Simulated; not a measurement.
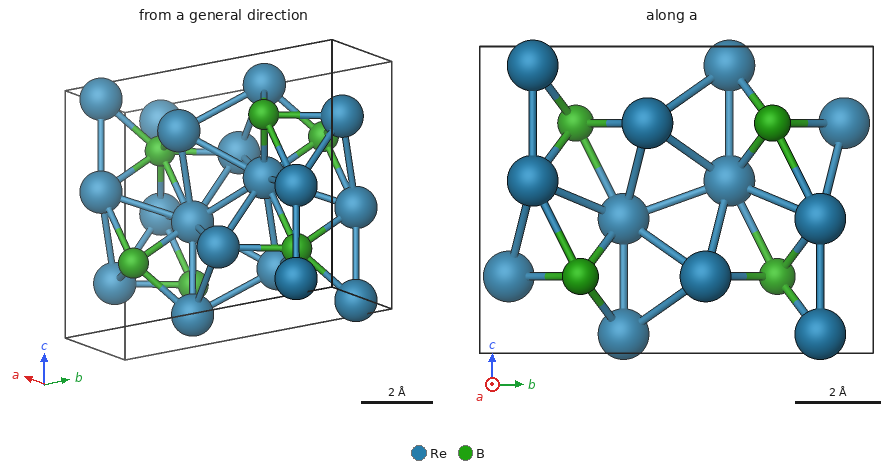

The image is a ball-and-stick drawing of a crystal, viewed from a general direction and along the a axis. The conventional unit cell is drawn as a box.

Contacts drawn as bonds: B–Re up to 2.81 Å, Re–Re up to 2.78 Å (cut-off distances).

What ratio of elements does the structure have?

Re3B. The cell holds 12 Re, 4 B, counting shared atoms by their share.

What kind of lattice is this?

Base-centred orthorhombic.

Which of the 230 space groups is it?

Cmcm (No. 63), with Re on 4c, Re on 8f and B on 4c.

Its origin is a structure as deposited in the Crystallography Open Database. Earlier steps of the study, as a rule a relaxation of our own, may have changed the cell and positions, so they can lie some per cent off the listed ones. It went into a calculation with the program.

Run time: a run of the PBEsol single point behind this (8 atoms in its input) took 5.5 s of wall time on 2 threads of Arm Neoverse V2, with a peak memory of 0.48 GiB. The host was shared, so the time is rough. The program was a development build.
